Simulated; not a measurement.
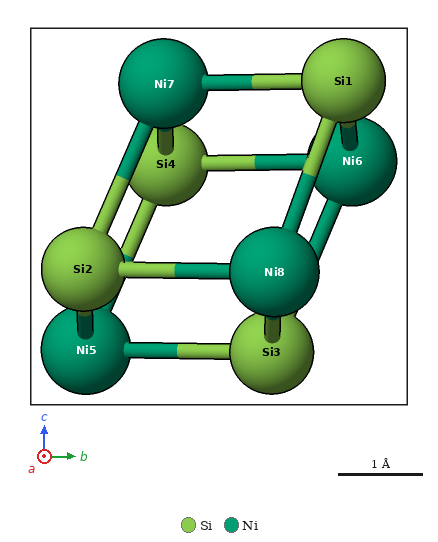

Fig. 1: The input geometry (ball-and-stick view of the cell of the calculation, along the a axis; atoms are numbered from 1 in the order of the input).

## Run report: NiSi, single-point calculation

System: NiSi (P1, 8 atoms in the cell).
Method: DFT PBE, scalar-relativistic, plane waves, PAW, spin-polarised.

The structure derives from an entry of the Crystallography Open Database. Figures and captions count atoms from 1; the log counts them from 0 in places.

**Log**
```
band count auto-derived: 56 (N_el = 88.0; filled up to band 44; 53 by the electrons, moments and atoms)
Engine: dft, aarch64-unknown-linux-gnu
Pseudopotentials: kind: paw
Pseudopotential: Si, paw, valence charge 4, recommended cutoff 420 eV (normal), Si.paw
Pseudopotential: Ni, paw, valence charge 18, recommended cutoff 420 eV (normal), Ni.paw
Functional definition: PBE
  parameter kappa = 0.804
  parameter beta = 0.06672455060314922
  exchange = pbe_x(kappa = kappa, mu = beta*pi^2/3)
  correlation = pbe_c(beta = beta)
Crystal: 8 atoms, lattice volume = 90.930 Å³
Basis set: ecut = 500 eV, 2325 PW (Γ), exchange–correlation on 72×72×72 points (8 copies of the dense FFT grid, shifted against one another)
Bands: 56, of which v1, the nominal top of the filled ones, is band 44 counted from 1 (43 counted from 0)
Symmetry: 1 space group operations
Space group: P1 (ITA 1), of the structure as read, at distance tolerance 4.5e-5 Å
k-points: 260 of 512 (time reversal used)
Non-local potential: Si, projectors of the file, l = 0: 2, l = 1: 2, l = 2: 2
Non-local potential: Ni, projectors of the file, l = 0: 3, l = 1: 2, l = 2: 3, l = 3: 1
PAW form: soft (Blöchl's): semilocal exchange-correlation on the pseudo side does not see the compensation charge
PAW one-centre angular grid: Si, 110 points (default); XC on 64 Gauss nodes
PAW one-centre angular grid: Ni, 590 points (default); XC on 64 Gauss nodes
Initial density: superposition of atomic densities (chi_scale 0.1, normalization cell, long waves kept (reshape's long-wave potential 0.00 eV rms))
Initial wavefunctions: pseudopotential atomic-orbital guess
Functional: x = pbe(κ = 0.804, μ = 0.2195149727645171), c = pbe(β = 0.06672455060314922)
SCF iter   1: F=—  HF=-25906.900578 eV  |F-HF|=—  |Δ(HF+E_count)|=         —  Δρ=5.78e-2 (↑5.78e-2 ↓5.78e-2)  dr2=1.10e1  dr2_m=0.00e0  M=0.000 μB ∫|m|=0.000 μB  β_m=0.30  ethr=3.10e-3  ⟨swp⟩=6.2  Hψ=55825  notcnv=0  defer=54
preconditioner: auto → Kerker (q_TF=auto, 2.713 Å⁻¹)  [metal: Δε(μ)=0.031 eV  Ē_g=8.516 eV  σ=0.050 eV  W_gap=0.33  n_scr=26 (ndim 8)  ℏωp=29.1 eV  f_vac=0.000  D(μ)=0.58/eV (n_scr^D=0)]
spin=Collinear: Kerker preconditioning applied to the charge; magnetization (m = ρ↑ − ρ↓) channel mixes plain (no charge-response kernel on spin).
SCF iter   2: F=—  HF=-25905.766127 eV  |F-HF|=—  |Δ(HF+E_count)|=    1.13e0  Δρ=1.76e-2 (↑1.76e-2 ↓1.76e-2)  dr2=1.11e0  dr2_m=0.00e0  M=0.000 μB ∫|m|=0.000 μB  β_m=0.31  ethr=3.10e-3  ⟨swp⟩=3.0  Hψ=26054  notcnv=0  defer=1250
preconditioner: auto → Resta (q_TF=auto, 2.713 Å⁻¹)  ε∞=13.8  [insulator: Δε(μ)=0.069 eV  Ē_g=8.144 eV  σ=0.050 eV  W_gap=0.61  n_scr=26 (ndim 8)  ℏωp=29.1 eV  f_vac=0.000  D(μ)=1.22/eV (n_scr^D=6)  ε∞_Penn≈13.8]
spin=Collinear: Resta preconditioning applied to the charge; magnetization (m = ρ↑ − ρ↓) channel mixes plain (no charge-response kernel on spin).
SCF iter   3: F=—  HF=-25905.457333 eV  |F-HF|=—  |Δ(HF+E_count)|=   3.09e-1  Δρ=1.40e-2 (↑1.40e-2 ↓1.40e-2)  dr2=1.05e0  dr2_m=0.00e0  M=0.000 μB ∫|m|=0.000 μB  β_m=0.50  ethr=1.26e-3  ⟨swp⟩=3.0  Hψ=24439  notcnv=0  defer=1241
SCF iter   4: F=—  HF=-25901.830678 eV  |F-HF|=—  |Δ(HF+E_count)|=    3.63e0  Δρ=9.91e-2 (↑6.05e-2 ↓9.91e-2)  dr2=1.54e0  dr2_m=5.15e0  M=4.511 μB ∫|m|=4.511 μB  ethr=1.20e-3  ⟨swp⟩=2.4  Hψ=22615  notcnv=0  defer=1241
Mixer restart at iter 4: flushing history
SCF iter   5: F=—  HF=-25904.588687 eV  |F-HF|=—  |Δ(HF+E_count)|=         —  Δρ=6.03e-2 (↑6.03e-2 ↓4.51e-2)  dr2=4.50e-1  dr2_m=2.21e0  M=0.960 μB ∫|m|=1.164 μB  β_m=0.50  ethr=1.20e-3  ⟨swp⟩=3.7  Hψ=48955  notcnv=0  defer=2113
SCF iter   6: F=—  HF=-25905.048230 eV  |F-HF|=—  |Δ(HF+E_count)|=   4.60e-1  Δρ=5.04e-2 (↑3.64e-2 ↓5.04e-2)  dr2=1.88e0  dr2_m=1.04e0  M=0.600 μB ∫|m|=0.792 μB  β_m=0.71  ethr=5.12e-4  ⟨swp⟩=3.0  Hψ=60855  notcnv=0  defer=2292
SCF iter   7: F=—  HF=-25907.418360 eV  |F-HF|=—  |Δ(HF+E_count)|=    2.37e0  Δρ=1.26e-1 (↑1.22e-1 ↓1.26e-1)  dr2=4.47e1  dr2_m=2.40e-1  M=0.428 μB ∫|m|=0.560 μB  β_m=0.19  ethr=5.12e-4  ⟨swp⟩=4.4  Hψ=65889  notcnv=0  defer=2328  recentre
SCF iter   8: F=—  HF=-25905.053519 eV  |F-HF|=—  |Δ(HF+E_count)|=    2.36e0  Δρ=2.54e-2 (↑2.52e-2 ↓2.54e-2)  dr2=4.62e-1  dr2_m=4.02e-1  M=0.333 μB ∫|m|=0.503 μB  β_m=0.30  ethr=5.12e-4  ⟨swp⟩=4.4  Hψ=67391  notcnv=0  defer=2390
SCF iter   9: F=—  HF=-25905.111911 eV  |F-HF|=—  |Δ(HF+E_count)|=   5.84e-2  Δρ=1.03e-2 (↑9.91e-3 ↓1.03e-2)  dr2=3.04e-1  dr2_m=5.63e-3  M=-0.007 μB ∫|m|=0.129 μB  β_m=0.31  ethr=5.12e-4  ⟨swp⟩=2.0  Hψ=37400  notcnv=0  defer=2470
SCF iter  10: F=—  HF=-25905.100546 eV  |F-HF|=—  |Δ(HF+E_count)|=   1.14e-2  Δρ=4.81e-3 (↑3.79e-3 ↓4.81e-3)  dr2=5.58e-2  dr2_m=3.49e-3  M=0.001 μB ∫|m|=0.110 μB  β_m=0.66  ethr=3.46e-4  ⟨swp⟩=2.0  Hψ=30334  notcnv=0  defer=2470
SCF iter  11: F=—  HF=-25905.113381 eV  |F-HF|=—  |Δ(HF+E_count)|=   1.28e-2  Δρ=7.15e-3 (↑7.15e-3 ↓6.65e-3)  dr2=1.31e-1  dr2_m=1.24e-4  M=0.002 μB ∫|m|=0.008 μB  β_m=0.48  ethr=6.34e-5  ⟨swp⟩=2.0  Hψ=43997  notcnv=0  defer=2470  recentre
Mixer restart at iter 11: flushing history
SCF iter  12: F=—  HF=-25905.102659 eV  |F-HF|=—  |Δ(HF+E_count)|=         —  Δρ=1.87e-3 (↑1.87e-3 ↓1.87e-3)  dr2=9.38e-3  dr2_m=0.00e0  M=0.000 μB ∫|m|=0.000 μB  β_m=0.48  ethr=6.34e-5  ⟨swp⟩=4.8  Hψ=33040  notcnv=0  defer=1145
SCF iter  13: F=—  HF=-25905.106061 eV  |F-HF|=—  |Δ(HF+E_count)|=   3.40e-3  Δρ=4.37e-3 (↑4.37e-3 ↓4.37e-3)  dr2=5.34e-2  dr2_m=0.00e0  M=0.000 μB ∫|m|=0.000 μB  β_m=0.31  ethr=1.07e-5  ⟨swp⟩=2.0  Hψ=28428  notcnv=0  defer=1212  recentre
SCF iter  14: F=—  HF=-25905.101987 eV  |F-HF|=—  |Δ(HF+E_count)|=   4.07e-3  Δρ=5.62e-4 (↑5.62e-4 ↓5.62e-4)  dr2=8.16e-4  dr2_m=0.00e0  M=0.000 μB ∫|m|=0.000 μB  β_m=0.66  ethr=1.07e-5  ⟨swp⟩=2.0  Hψ=24826  notcnv=0  defer=1212
SCF iter  15: F=—  HF=-25905.102012 eV  |F-HF|=—  |Δ(HF+E_count)|=   2.54e-5  Δρ=5.51e-4 (↑5.51e-4 ↓5.51e-4)  dr2=7.76e-4  dr2_m=0.00e0  M=0.000 μB ∫|m|=0.000 μB  β_m=0.42  ethr=9.28e-7  ⟨swp⟩=2.0  Hψ=17843  notcnv=0  defer=1212
SCF iter  16: F=—  HF=-25905.101930 eV  |F-HF|=—  |Δ(HF+E_count)|=   8.20e-5  Δρ=1.05e-4 (↑1.05e-4 ↓1.05e-4)  dr2=2.62e-5  dr2_m=0.00e0  M=0.000 μB ∫|m|=0.000 μB  β_m=0.32  ethr=8.82e-7  ⟨swp⟩=2.2  Hψ=20192  notcnv=0  defer=1212
SCF iter  17: F=—  HF=-25905.101947 eV  |F-HF|=—  |Δ(HF+E_count)|=   1.65e-5  Δρ=2.17e-5 (↑2.17e-5 ↓2.17e-5)  dr2=1.07e-6  dr2_m=0.00e0  M=0.000 μB ∫|m|=0.000 μB  β_m=0.45  ethr=2.98e-8  ⟨swp⟩=2.2  Hψ=22137  notcnv=0  defer=1212
SCF iter  18: F=—  HF=-25905.101947 eV  |F-HF|=—  |Δ(HF+E_count)|=   1.83e-7  Δρ=1.89e-5 (↑1.89e-5 ↓1.89e-5)  dr2=7.87e-7  dr2_m=0.00e0  M=0.000 μB ∫|m|=0.000 μB  β_m=0.72  ethr=1.22e-9  ⟨swp⟩=2.1  Hψ=23952  notcnv=0  defer=1212
SCF iter  19: F=—  HF=-25905.101947 eV  |F-HF|=—  |Δ(HF+E_count)|=   5.99e-8  Δρ=1.20e-5 (↑1.20e-5 ↓1.20e-5)  dr2=3.99e-7  dr2_m=0.00e0  M=0.000 μB ∫|m|=0.000 μB  β_m=0.58  ethr=8.94e-10  ⟨swp⟩=2.0  Hψ=18242  notcnv=0  defer=1212
SCF iter  20: F=—  HF=-25905.101947 eV  |F-HF|=—  |Δ(HF+E_count)|=   9.50e-9  Δρ=1.43e-5 (↑1.43e-5 ↓1.43e-5)  dr2=6.37e-7  dr2_m=0.00e0  M=0.000 μB ∫|m|=0.000 μB  β_m=0.40  ethr=4.54e-10  ⟨swp⟩=2.0  Hψ=18240  notcnv=0  defer=1212
SCF iter  21: F=-25905.101947 eV  HF=-25905.101947 eV  |F-HF|=9.28e-8  |Δ(HF+E_count)|=   3.85e-8  Δρ=5.53e-6 (↑5.53e-6 ↓5.53e-6)  dr2=9.47e-8  dr2_m=0.00e0  M=0.000 μB ∫|m|=0.000 μB  ethr=1.14e-10  ⟨swp⟩=8.6  Hψ=70089  notcnv=0
SCF 1 converged in 21 iterations: F = -25905.101947 eV  dr2 = 9.47e-8
  greatest PAW one-centre occupation: 1.001 electrons in one spin orbital (limit 2), on the Ni atom at site 7 (counted from 0), in its partial waves of l = 1
```

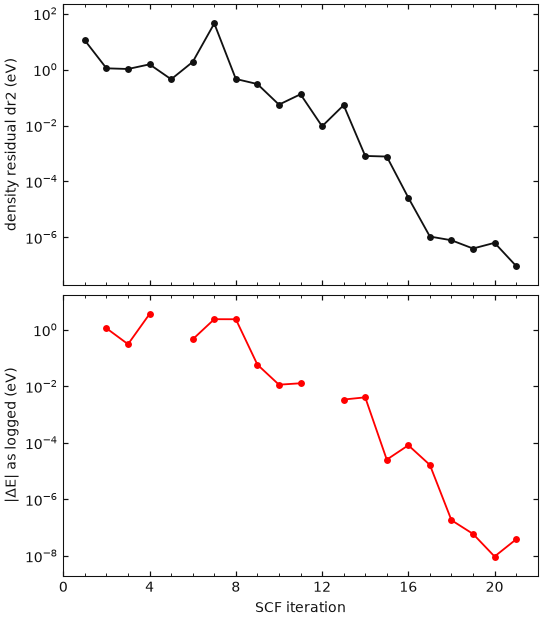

Fig. 2: Convergence of the self-consistent field: density residual dr2 and size of the energy change against the SCF iteration. The residual falls unevenly and jumps up by a factor of two or more 4 times on the way down.

```
SCF converged after 21 iterations
Magnetization: 0.0000 μB (44.0000 up, 44.0000 down)
Absolute magnetization: 0.0000 μB (∫|ρ↑−ρ↓|)
Spin contamination: 0.0000 ħ² per cell (⟨S²⟩ above its minimum at these occupations)
Per-site moments (μB) at R_I (Å): [(0.0, 0.9588035510565703), (0.0, 0.9217576893520267), (0.0, 0.9217576893520267), (0.0, 0.9217576893520267), (0.0, 0.9701561789199741), (0.0, 0.9217576893520267), (0.0, 0.9217576893520267), (0.0, 0.9217576893520267)]
Free energy (F): -25905.101947 eV
Harris-Foulkes:  -25905.101947 eV  (|F-HF|=9.28e-8)
Internal energy: -25905.100192 eV  (E = F + TS)
E sigma→0 (E₀):  -25905.101069 eV
Entropy (-TS):   -0.001755 eV (-0.219 meV/atom)
Fermi energy:    16.541557 eV
--- Per-component energies (eV) ---
  E_band       = -1178.079450
  E_kinetic    = 1317.139509
  E_local      = -17318.873291  (includes V_loc(G=0)·N_el)
  E_nonlocal   = 2650.555331
  E_hartree    = 7471.256866
  E_xc         = -570.181531
  E_vxc        = -638.453108  (∫ρ·V_xc dr)
  E_paw        = -8580.161729  (= ΣΔE_a)
  E_vpaw       = -2130.959112  (= ΣTr[D̂ρ^β])
  E_aug_tail   = 0.000913  (compensation charges beyond the density's cutoff)
  E_ewald      = -10874.836260
  E_smearing   = -0.001755  (= −TS)
  E_closure    = 0.000000  (closes the sum)
  Σ components = -25905.101947   (vs F -25905.101947, Δ=0.00e0)
--- Forces (eV/Å), atoms counted from 1 ---
  atom   1  Si     0.19389312     0.65456789    -0.40486306
  atom   2  Si     0.69966944     0.56931506    -0.69415605
  atom   3  Si    -0.85133517     0.67209088     0.72997362
  atom   4  Si     0.64838214    -0.89811304     0.69733395
  atom   5  Ni    -0.14466601    -0.11543140    -0.14643643
  atom   6  Ni    -0.39963920    -0.19714503     0.19211300
  atom   7  Ni     0.08404063    -0.74733626    -0.20169000
  atom   8  Ni    -0.23033596     0.06204085    -0.17228367
  max |Σ_I F_I| component: 1.11e-5 eV/Å
--- Stress (GPa, compression-positive) ---
        3.419983      -0.159504      -0.568312
       -0.159504       4.124776      -0.758707
       -0.568312      -0.758707       3.930520
  P = ⅓ Tr σ = 3.8251 GPa (38.251 kbar)
--- Band table (eV; the first three rows and the last of 520) ---
  k-point 0 ↑: bands = ["-87.6523", "-87.6435", "-87.6148", "-87.5511", "-48.2315", "-48.1968", "-48.1815", "-48.0960", "-48.0265", "-48.0064", "-47.9796", "-47.9652", "-47.9580", "-47.9356", "-47.8981", "-47.8945", "2.2519", "7.5656", "7.6748", "7.8158", "10.1782", "10.2244", "10.3410", "11.7199", "11.7960", "11.8734", "12.4349", "12.4431", "12.5087", "12.7320", "12.8641", "12.8973", "13.1270", "13.1462", "13.2843", "14.2223", "14.2868", "14.3234", "14.4051", "14.4270", "14.8973", "14.9190", "14.9552", "17.4303", "17.4833", "17.5445", "17.9651", "17.9943", "18.4260", "18.5370", "18.6166", "20.2360", "21.1300", "21.2185", "21.3415", "23.7020"]
  k-point 1 ↑: bands = ["-87.6523", "-87.6435", "-87.6148", "-87.5511", "-48.2315", "-48.1968", "-48.1816", "-48.0960", "-48.0268", "-48.0058", "-47.9801", "-47.9650", "-47.9579", "-47.9356", "-47.8981", "-47.8945", "2.3639", "6.8510", "7.8223", "8.2237", "9.8740", "10.2622", "10.8455", "11.2628", "11.5877", "12.2931", "12.3332", "12.4932", "12.6147", "12.7167", "12.8498", "12.9098", "13.0760", "13.1789", "13.3595", "14.1331", "14.1811", "14.3757", "14.4071", "14.4891", "14.7858", "14.8924", "15.2186", "16.9310", "17.1029", "17.3909", "17.5563", "18.2598", "18.6865", "18.8770", "19.0317", "20.4266", "20.6784", "21.7395", "22.4127", "22.7047"]
  k-point 2 ↑: bands = ["-87.6522", "-87.6436", "-87.6148", "-87.5511", "-48.2313", "-48.1970", "-48.1816", "-48.0961", "-48.0275", "-48.0044", "-47.9813", "-47.9646", "-47.9577", "-47.9357", "-47.8980", "-47.8945", "2.6968", "5.8757", "8.0478", "8.6598", "9.7492", "10.3490", "10.7025", "11.2680", "11.4474", "12.0549", "12.4675", "12.5744", "12.7448", "12.8188", "12.8684", "12.9208", "13.0748", "13.1726", "13.4448", "13.9011", "14.1197", "14.2975", "14.4239", "14.4850", "14.7655", "14.7821", "15.7173", "16.5759", "16.6445", "16.8036", "17.3339", "18.6302", "19.0159", "19.1956", "19.6924", "20.6624", "21.1709", "21.6882", "21.8933", "22.2440"]
  k-point 259 ↓: bands = ["-87.6520", "-87.6436", "-87.6149", "-87.5512", "-48.2305", "-48.1949", "-48.1844", "-48.0970", "-48.0281", "-48.0035", "-47.9791", "-47.9710", "-47.9552", "-47.9352", "-47.8973", "-47.8942", "6.1917", "6.2855", "6.3983", "6.6112", "8.6681", "8.8391", "8.9417", "9.0023", "12.3316", "12.4323", "12.5115", "12.5381", "12.6848", "12.7365", "12.7882", "12.8061", "13.8261", "13.8412", "13.8544", "13.9461", "13.9574", "13.9757", "14.0159", "14.0390", "14.7625", "14.7909", "14.8147", "14.8436", "20.5145", "20.5943", "20.7160", "20.8141", "20.9352", "21.1039", "21.1804", "21.3196", "22.7817", "22.8800", "23.0113", "23.0501"]
--- Löwdin populations: 8 sites ---
  site symbol       q [e]    m [muB]
     0     Si      4.2364     0.0000
     1     Si      4.2434     0.0000
     2     Si      4.2327     0.0000
     3     Si      4.2450     0.0000
     4     Ni     17.4866     0.0000
     5     Ni     17.4895     0.0000
     6     Ni     17.4922     0.0000
     7     Ni     17.4892     0.0000
  spilling = 0.012330 (of n_electrons = 88.000000)
--- Bader charges: 8 sites ---
  site symbol  charge [e]  shift [e]    m [muB]
     0     Si      0.3339     0.0070     0.0000
     1     Si      0.3380     0.0071     0.0000
     2     Si      0.3413     0.0066     0.0000
     3     Si      0.3304     0.0068     0.0000
     4     Ni     -0.2903     0.0070     0.0000
     5     Ni     -0.3392     0.0069     0.0000
     6     Ni     -0.3569     0.0066     0.0000
     7     Ni     -0.3573     0.0070     0.0000
  estimated error of the sums over rays = 6.6e-4 e
```

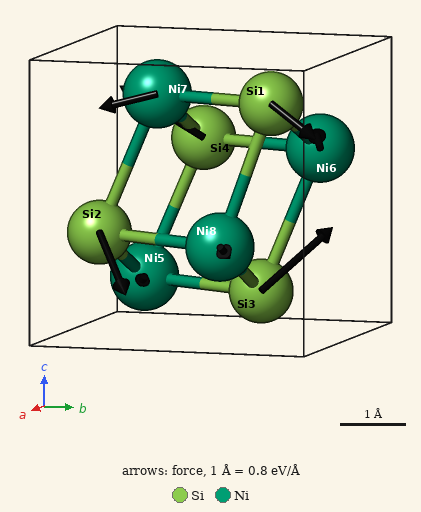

Fig. 3: Forces on the atoms as black arrows (ball-and-stick view of the cell of the calculation, seen slightly off an axis; atoms are numbered from 1 in the order of the input). The largest act on Si3, Si4 (1.31 eV/Å); Si2 (1.14 eV/Å); Si1 (0.79 eV/Å); Ni7 (0.78 eV/Å), among others. The geometry is not a stationary point of this energy.

This output came from the following input.

**Input**
```yaml
crystal:
  lattice:
    - [4.49678, 0.0, 0.0]
    - [0.0, 4.49678, 0.0]
    - [0.0, 0.0, 4.49678]
  atoms:
    - { symbol: Si, position: [0.8445526141, 0.8305939794, 0.8607135829] }
    - { symbol: Si, position: [0.6399, 0.1399, 0.3601] }
    - { symbol: Si, position: [0.3601, 0.6399, 0.1399] }
    - { symbol: Si, position: [0.1399, 0.3601, 0.6399] }
    - { symbol: Ni, position: [0.147, 0.147, 0.147] }
    - { symbol: Ni, position: [0.353, 0.853, 0.647] }
    - { symbol: Ni, position: [0.647, 0.353, 0.853] }
    - { symbol: Ni, position: [0.853, 0.647, 0.353] }
magnetization:
  spin_polarized: true
basis:
  ecutwfc: 500
  fft_grid_basis: typed
kpoints:
  mp_grid: { grid: [8, 8, 8] }
hamiltonian:
  xc: pbe
  pseudopotentials: { kind: paw }
scf:
  occupations: { method: gaussian, width: 0.05 }
output:
  forces: true
  stress: true
  eigenvalues: true
  bader: true
  write_density: true
  volumetric_format: npy
  populations: true
```

Launched with:
```bash
dft run input.yaml --threads 2 --pin off --max-ram 4096MiB --backend cpu --events-out ev --progress --plain --runs-dir out
```

**Key numbers**

| quantity | value |
| --- | --- |
| outcome | converged |
| space group (tolerance 0.01 Å) | P1 (1) |
| electrons treated | 88 |
| free energy | −25905.1019 eV |
| Fermi energy | 16.542 eV |
| gap on the k-point mesh | none (metallic) |
| net moment of the cell | 0.00 μB |
| integrated absolute moment | 0.00 μB |
| pressure | 3.83 GPa |
| largest force (length of the vector) | 1.309 eV/Å |
| hardware | 2 threads of Arm Neoverse N1, 98 GiB of memory available, shared host |
| wall time | 11 min (CPU time 22 min) |
| peak memory | 2.1 GiB |

The program warns: spin is on but no starting moments are given.
